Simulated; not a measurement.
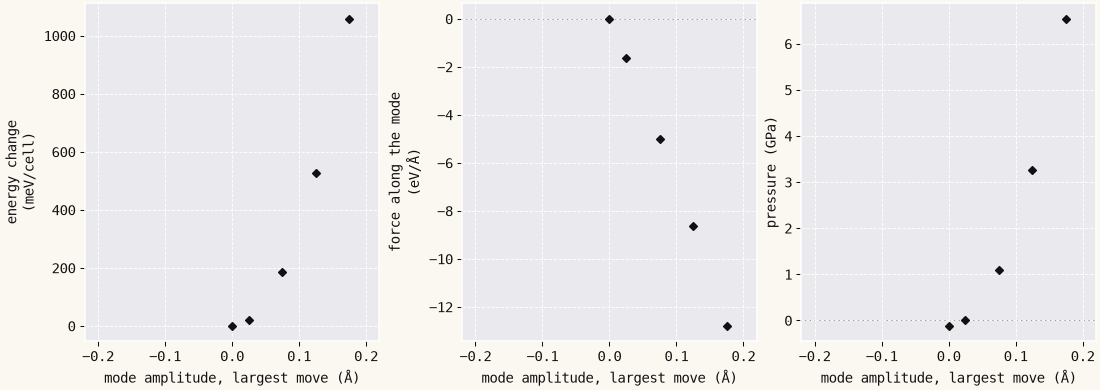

The plot gives the computed energy change, force along the mode and pressure against mode amplitude for Si₂Ni, space group Fm-3m (No. 225).

The given structure:
```yaml
crystal:
  lattice:
    - [0.00000, -2.72341, -2.72341]
    - [-2.72341, 0.00000, -2.72341]
    - [2.72341, 2.72341, -5.44683]
  atoms:
    - { symbol: Si, position: [0.12500, 0.12500, 0.62500] }
    - { symbol: Si, position: [0.62500, 0.62500, 0.12500] }
    - { symbol: Si, position: [0.37500, 0.37500, 0.87500] }
    - { symbol: Si, position: [0.87500, 0.87500, 0.37500] }
    - { symbol: Ni, position: [0.50000, 0.50000, 0.50000] }
    - { symbol: Ni, position: [0.00000, 0.00000, 0.00000] }
```

Displacement pattern for amplitude 1 (x, y, z for each atom, in the order of the cell):
| atom | x | y | z |
| --- | --- | --- | --- |
| Si1 | 0.58 | 0.58 | 0.58 |
| Si2 | −0.58 | −0.58 | −0.58 |
| Si3 | −0.58 | −0.58 | −0.58 |
| Si4 | 0.58 | 0.58 | 0.58 |
| Ni5 | −0.24 | −0.24 | −0.54 |
| Ni6 | 0.24 | 0.24 | 0.54 |

How it was computed, with an electronic-structure code: a normal mode of the cell frozen into a crystal at growing amplitude, by plane-wave density functional theory with PAW datasets, free energies less that of the undisturbed cell, pressure positive in compression; scalar-relativistic. Level: PBE, no spin polarisation.

wave cutoff 420 eV; k mesh 12×12×14; occupations Gaussian; smearing width 0.15 eV; k shift (0, 0, 0) (mesh steps); start relaxed.

The points at mode amplitude −0.15, −0.05, 0.1 and 0.2 follow from computed ones by symmetry.

The points at mode amplitude −0.200 Å, −0.150 Å, −0.100 Å, −0.050 Å, 0.050 Å, 0.100 Å, 0.150 Å and 0.200 Å are left out of the plot. What values does the calculation give there?

```csv
"mode amplitude, largest move (Å)",energy change (meV/cell),force along the mode (eV/Å),pressure (GPa)
-0.200,1407.0,15.2,8.625
-0.150,765.6,10.6,4.751
-0.100,332.5,6.8,2.029
-0.050,82.0,3.3,0.415
0.050,82.0,-3.3,0.415
0.100,332.5,-6.8,2.029
0.150,765.6,-10.6,4.751
0.200,1407.0,-15.2,8.625
```

Caveats: no spin polarisation, a magnetic state may lie lower.

Run times: 9 of the runs behind this (PBE single point; inputs of 6 atoms) needed 36 to 63 s of wall time each (median 46 s), on 2 threads of Intel Xeon at 2.7 GHz. Launch command: `dft run input.yaml --threads 2 --pin off --max-ram 5120MiB --backend cpu --events-out ev --progress --plain --runs-dir out`. The hosts were shared with other jobs. The program was a development build.
